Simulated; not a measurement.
System: AsRu.

Input

```
crystal:
  lattice:
    - [5.731503, 0.0, 0.0]
    - [0.0, 3.342778, 0.0]
    - [0.0, 0.0, 6.368691]
  atoms:
    - { symbol: As, position: [0.69622, 0.25, 0.069905] }
    - { symbol: As, position: [0.30378, 0.75, 0.930095] }
    - { symbol: As, position: [0.19622, 0.25, 0.430095] }
    - { symbol: As, position: [0.80378, 0.75, 0.569905] }
    - { symbol: Ru, position: [0.494571, 0.25, 0.704464] }
    - { symbol: Ru, position: [0.505429, 0.75, 0.295536] }
    - { symbol: Ru, position: [0.994571, 0.25, 0.795536] }
    - { symbol: Ru, position: [0.005429, 0.75, 0.204464] }
kpoints:
  mp_grid:
    grid: [5, 7, 4]
hamiltonian:
  xc: r2scan
scf:
  occupations:
    method: fermi_dirac
output:
  write_density: true
  volumetric_format: npy
  elf: true
  efg: {}
  eigenvalues: true
```

Launched as:

```sh
python report_asru.py
```

Below, planes, directions and counts refer to the conventional cell (a = 5.73 Å, b = 3.34 Å, c = 6.37 Å, α = 90.00°, β = 90.00°, γ = 90.00°).

Space group Pnma; a cell that goes back to a database of computed crystals (as listed there, or changed since), not necessarily the ambient phase; computed without spin polarisation.

Level of theory: DFT r2SCAN, plane waves, PAW.

**Predict the valence pseudo-density and electron localisation function between the atoms.**

As–Ru (2.44 Å): the density is about 0.55 e/Å³ at the midpoint; the ELF is about 0.40 at the midpoint.

**Does the calculation make it a metal, or give it a gap?**

It is metallic or semimetallic at this level of theory: no gap opens.

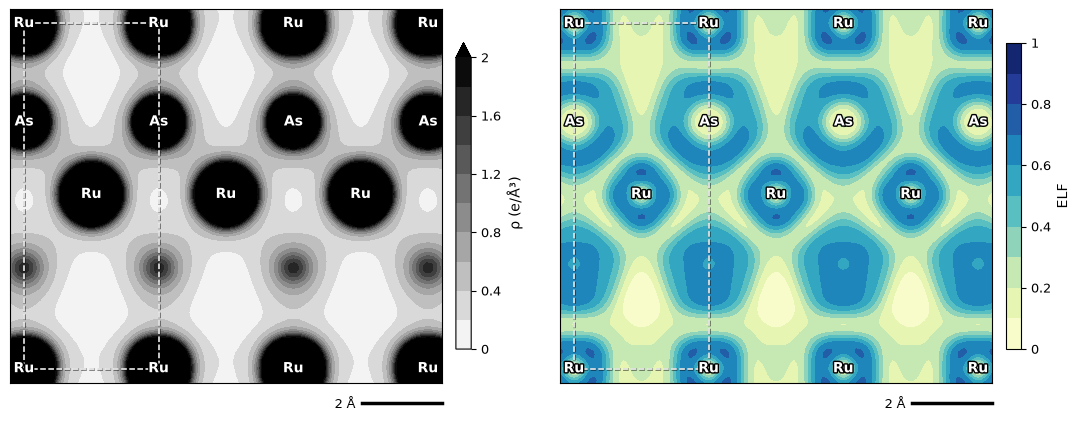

Computed valence pseudo-density and electron localisation function on the (101) plane of the conventional cell, in this order. Atoms just off the plane (As, 0.7 Å away) can leave unmarked features too.

The density is the valence pseudo-density of a PAW calculation; it isn't the true density close to the nuclei.

The run behind this (8 atoms in its input) needed 59 s on one thread of Arm Neoverse V1. The host was shared, so the time is rough. The program was a development build.
